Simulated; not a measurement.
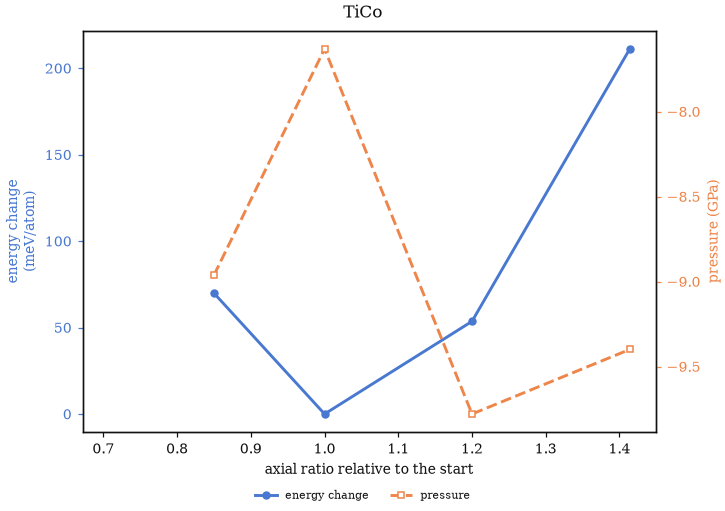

The picture above shows the energy change and pressure against relative axial ratio for TiCo, space group Pm-3m (No. 221).

Starting cell:
```
CELL_PARAMETERS angstrom
2.98611 0.00000 0.00000
0.00000 2.98611 0.00000
0.00000 0.00000 2.98611
ATOMIC_POSITIONS crystal
Ti 0.00000 0.00000 0.00000
Co 0.50000 0.50000 0.50000
```

Method: deformation of a crystal at fixed volume, lengths along the axis scaled against those across it, fractional coordinates fixed, by plane-wave density functional theory with PAW datasets, free energies less that of the undisturbed cell, pressure positive in compression; scalar-relativistic. Level: PBEsol, collinear spin.

- wave cutoff: 420 eV
- k mesh: 18×18×18
- occupations: Gaussian
- smearing width: 0.15 eV
- k shift: (0, 0, 0) (mesh steps)
- start: as given
- path: tetragonal
- axis direction: (0, 0, 1) (Cartesian unit vector)

The points at relative axial ratio 0.707 and 0.780 are left out of the plot. What values does the calculation give there?

| axial ratio relative to the start | energy change (meV/atom) | pressure (GPa) |
| --- | --- | --- |
| 0.707 | 380 | −4.031 |
| 0.780 | 189 | −7.622 |

Keep in mind: reference crystal is not relaxed; state may not be the lowest.

Time and hardware: 6 of the runs behind this (PBEsol single point; inputs of 2 atoms) needed 10 to 92 s of wall time each (median 67 s), on one thread of Intel Xeon 6975P-C (Granite Rapids). Launch command: `dft run input.yaml --threads 1 --pin off --max-ram 2560MiB --backend cpu --events-out ev --progress --plain --runs-dir out`. The hosts were shared with other jobs. The program was a development build.
